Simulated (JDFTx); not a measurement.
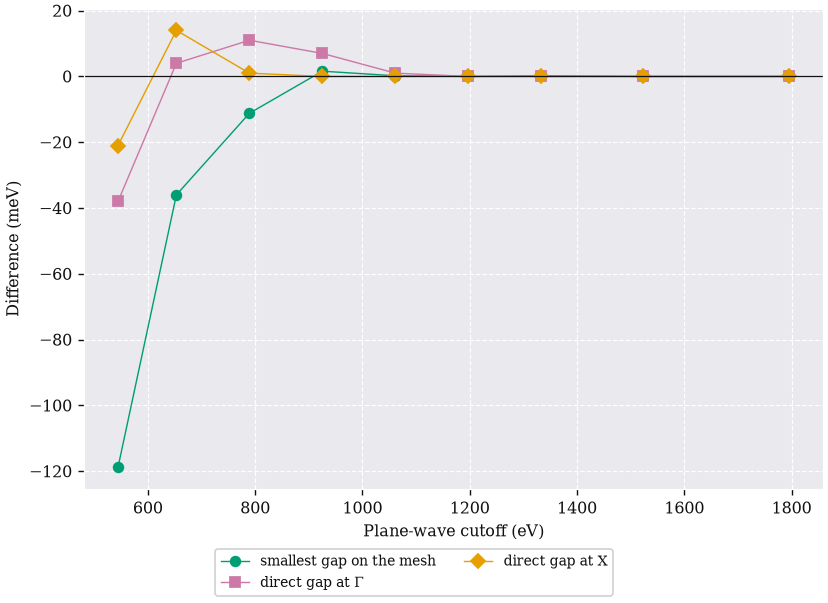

Gaps of antifluorite-type Li2O, space group Fm-3m (No. 225), 3 atoms in the primitive cell (cubic a = 4.654 Å) as the plane-wave cutoff is raised, all else fixed. The plot shows differences from the last run. The cell is at −4 GPa in PBEsol. Method: PBEsol, PseudoDojo-SR-PBEsol-0.4-stringent with smoothed tails, no spin polarisation, no spin-orbit coupling, 10×10×10 k mesh, Fermi-Dirac smearing of 0.05 eV (JDFTx 1.7.0 (patched build)).

### How well are these gaps converged with the plane-wave cutoff?

The smallest gap on the mesh starts −119 meV from the last run and stays within 10 meV of it from 925.2 eV on. The direct gap at Γ starts −38 meV from the last run and stays within 10 meV of it from 925.2 eV on. The direct gap at X starts −21 meV from the last run and stays within 10 meV of it from 789.1 eV on. The approach isn't monotonic.

| plane-wave cutoff | smallest gap on the mesh (eV) | direct gap at Γ (eV) | direct gap at X (eV) |
| --- | --- | --- | --- |
| 544.2 eV | 4.685 | 4.972 | 6.144 |
| 653.1 eV | 4.768 | 5.014 | 6.179 |
| 789.1 eV | 4.793 | 5.021 | 6.166 |
| 925.2 eV | 4.806 | 5.017 | 6.165 |
| 1061 eV | 4.804 | 5.011 | 6.165 |
| 1197 eV | 4.804 | 5.010 | 6.165 |
| 1333 eV | 4.804 | 5.010 | 6.165 |
| 1524 eV | 4.804 | 5.010 | 6.165 |
| 1796 eV | 4.804 | 5.010 | 6.165 |

LDA, GGA and most meta-GGA functionals understate gaps. The cell comes from a database of computed structures, and whether it is the stable form of this composition wasn't checked.

Cost: 9 timed runs behind this took 17 s to 1.9 min of wall time each (median 39 s), on one thread of Arm Neoverse V2. Launch command: `jdftx -c 1 -i Li2O.in -o Li2O.out`. The hosts were shared, so the times are rough.
